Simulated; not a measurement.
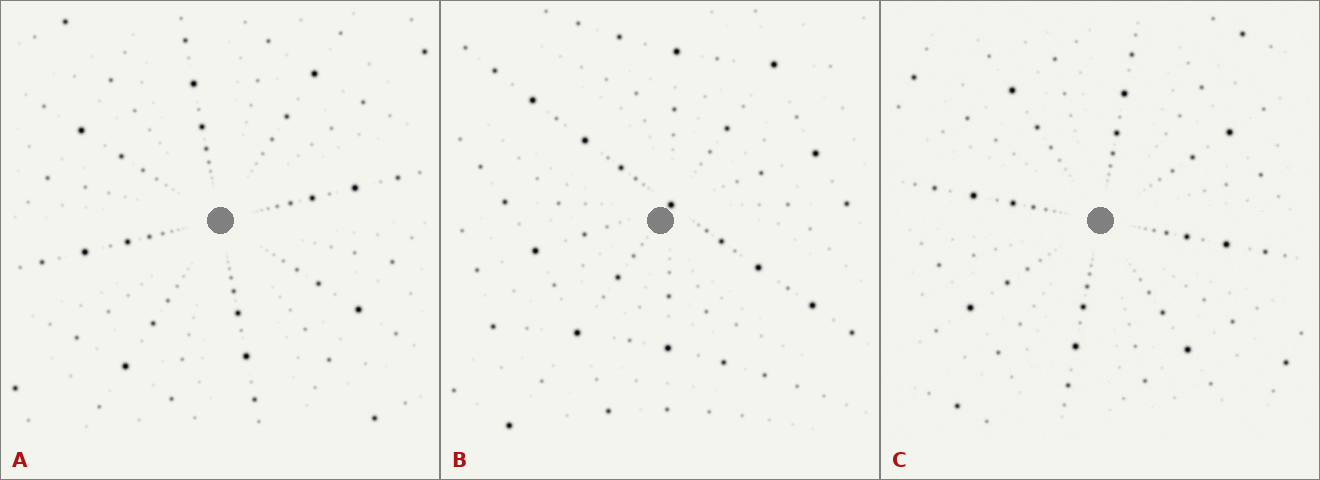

Simulated back-reflection Laue patterns (white X-rays, 0.45 to 2.2 Å, flat plate covering ±45° about the beam, kinematic intensities, seen from the source). Crystal: In, space group I4/mmm (No. 139), a = 3.386 Å, c = 4.589 Å. Structure: the geometry relaxed with DFT r2SCAN, scalar-relativistic, plane waves, PAW.

```
In
1.0
     3.38622    0.00000    0.00000
     0.00000    3.38622    0.00000
     0.00000    0.00000    4.58929
In
2
Direct
  0.00000 0.00000 0.00000
  0.50000 0.50000 0.50000
```

### The directions [001], [110], [111] point towards the source, in some order. Which is which?

A: [110], symmetry 2mm (a twofold axis with two mirror lines). B: [111], symmetry m (one mirror line). C: [001], symmetry 4mm (a fourfold axis with mirror lines). The Laue class is 4/mmm.

Timing: the r2SCAN cell relaxation behind this took 69 s (wall time) on one thread (processor not recorded). The program was a development build.
